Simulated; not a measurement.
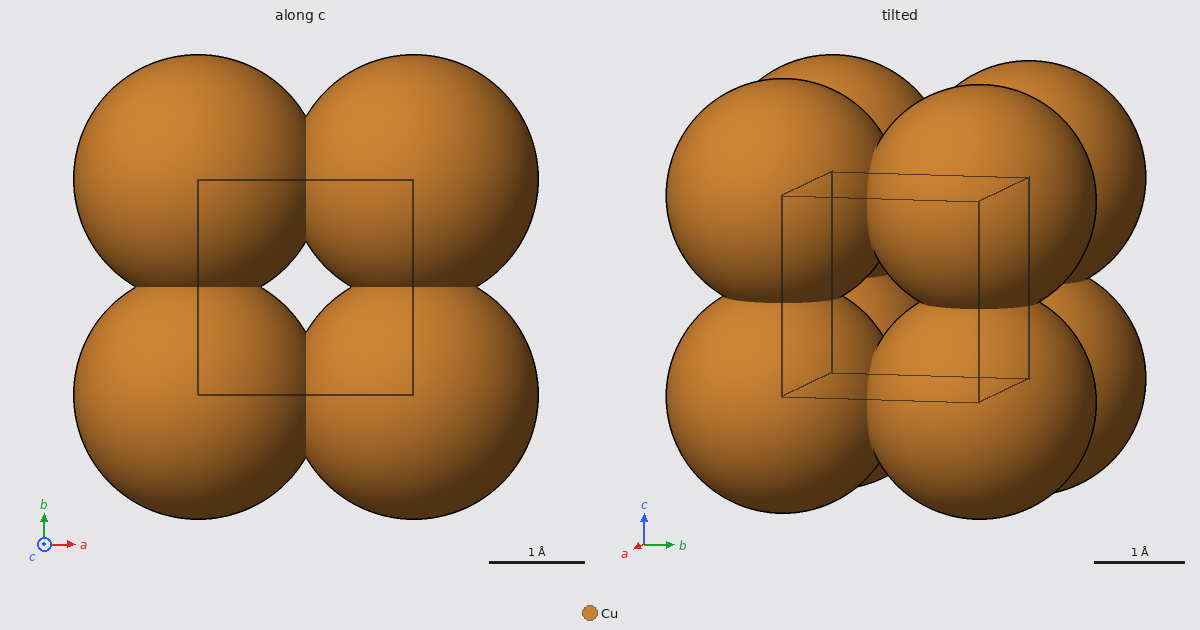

Space-filling representation of a periodic structure, projected along the c axis and slightly off an axis. The lines enclose the simulation cell; boundary atoms appear with their images.

The input file of the run:
```yaml
crystal:
  lattice:
    - [-0.7591024326, 1.5182048651, 1.5182048651]
    - [1.5182048651, -0.7591024326, 1.5182048651]
    - [1.5182048651, 1.5182048651, -0.7591024326]
  atoms:
    - { symbol: Cu, position: [0.0, 0.0, 0.0] }
basis:
  ecutwfc: 420
kpoints:
  mp_grid: { grid: [24, 24, 24] }
hamiltonian:
  xc: pbesol
scf:
  occupations: { method: gaussian, width: 0.15 }
output:
  forces: true
  stress: true
  eigenvalues: true
```
Run as:
```sh
dft run input.yaml --threads 1 --pin off --max-ram 2560MiB --backend cpu --events-out ev --progress --plain --runs-dir out
```

All computed values are from the program, DFT PBEsol, scalar-relativistic, plane waves, PAW. Settings: E_cut = 420 eV, a 24×24×24 mesh of k-points, Gaussian smearing of 0.15 eV, no spin polarisation.

Does it come out as a metal, or with a gap?

Answer. No gap: in this calculation bands cross the Fermi level.

Would the cell expand or shrink if it could?

Answer. The computed pressure is 17.1 GPa (compressed: it would expand).

The structure was taken from a structure as deposited in the Crystallography Open Database. The cell was then strained or its atoms displaced on purpose. It went into a calculation with the program.

At this level of theory the run's own cell isn't at rest (compressed, at 17 GPa), so its distances can differ from those at equilibrium, the more so the softer the solid.

Timing: a run of the PBEsol single point behind this took 3.3 s (wall time) on one thread of Arm Neoverse V2, with a peak memory of 0.32 GiB. The host was shared with other jobs. The program was a development build.
